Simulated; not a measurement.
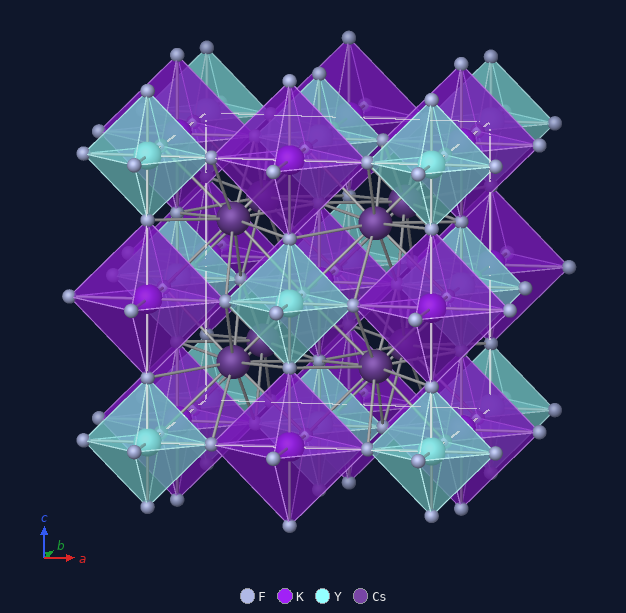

Polyhedral drawing of the structure, looking slightly off an axis. The parallelepiped is the conventional unit cell. Some atoms of the next cells are drawn as well. Cell: a = 9.48 Å, b = 9.48 Å, c = 9.48 Å, α = 90.00°, β = 90.00°, γ = 90.00°.

About the cell: it is a structure as deposited in the Crystallography Open Database, scaled to 101.2 % of the listed volume, and it is unrelaxed. A calculation with the program used it as input.

> Characterise what is shown.

Formula: Cs₂KYF₆. The symmetry is that of Fm-3m (No. 225), on a face-centred cubic lattice. The prototype is double perovskite (elpasolite, K₂NaAlF₆ type). There are 40 atoms in the cell: 8 Cs, 4 K, 4 Y, 24 F. The polyhedra are KF6 octahedra and YF6 octahedra; they share corners. The neighbours of F are four Cs, one K and one Y in a distorted octahedral arrangement (about 3.4 Å to Cs, 2.6 Å to K, 2.1 Å to Y). K bonds to six F in an octahedral arrangement at about 2.6 Å. Y is linked to six F in an octahedral arrangement at about 2.1 Å. The coordination shell of Cs holds twelve F at about 3.4 Å.

The numbers come from an electronic-structure code, DFT, PAW plane waves, PBE, using an energy cutoff of 420 eV, k-points about 0.23 Å⁻¹ apart, Fermi-Dirac smearing of 0.1 eV, no spin polarisation.

> Metal or not?

An insulator at this level, with a gap of 6.67 eV on the k-mesh.

> What charge does Bader's analysis assign to each element?

Cs +0.91 e; K +0.88 e; Y +2.29 e; F -0.83 e.

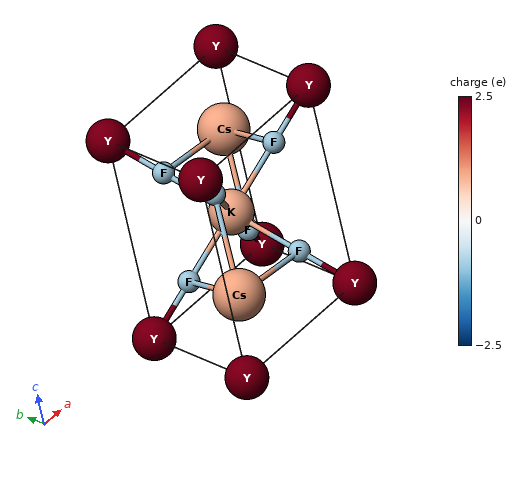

The atoms coloured by those charges. The run's cell of 10 atoms is drawn, so axes and origin can differ from the first picture.

> Do the forces and the stress vanish for this geometry?

No. The largest force is 0.69 eV/Å, on F. The pressure is 2.6 GPa, so the cell would expand.

The run behind this (10 atoms in its input) took 1.8 min of wall time on one thread (processor not recorded). The program was a development build.
